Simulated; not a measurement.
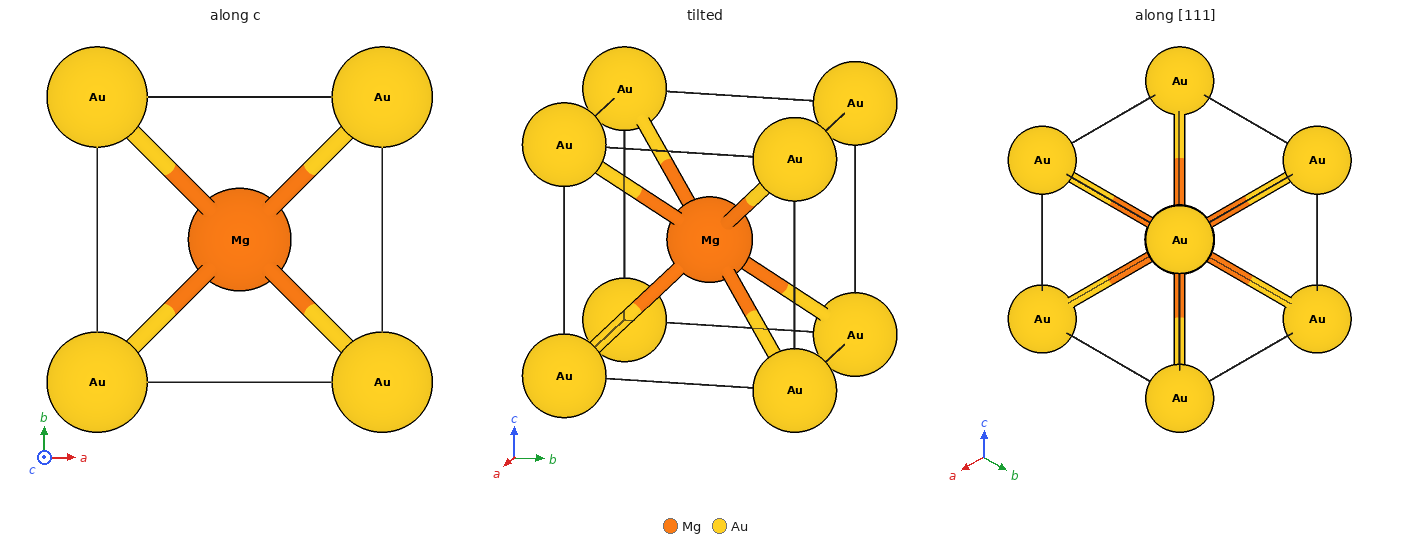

We look at a ball-and-stick model of the crystal along the c axis, slightly off an axis and along [111]. One conventional unit cell is framed, with atoms on its boundary repeated.

**Work out the formula from the picture.**

MgAu. The cell holds 1 Mg, 1 Au, counting shared atoms by their share.

**Which Bravais lattice does it have?**

Primitive cubic.

**What is the Hermann-Mauguin symbol of the space group?**

Pm-3m (No. 221), with Mg on 1b and Au on 1a.

**Name the structure type.**

Caesium chloride (CsCl, B2) type.

**How many neighbours does Mg have, and of what kind?**

Eight Au in a cubic arrangement.

**What is the topology of the bonding, in broad terms?**

The bonds build a three-dimensional framework.

Origin of the cell: a structure as deposited in the Crystallography Open Database. The cell was then strained or its atoms displaced on purpose. The program was used for an electronic-structure calculation on it.

At this level of theory the cell isn't at rest (compressed, at 8 GPa), so its distances can differ from those at equilibrium, the more so the softer the solid.

Time and hardware: the PBE single point behind this (2 atoms in its input) took 5.7 s of wall time on one thread (processor not recorded). Command: `dft run input.yaml --threads 1 --pin off --max-ram 1331MiB --backend cpu --events-out ev --progress --plain --runs-dir out`. The program was a development build.
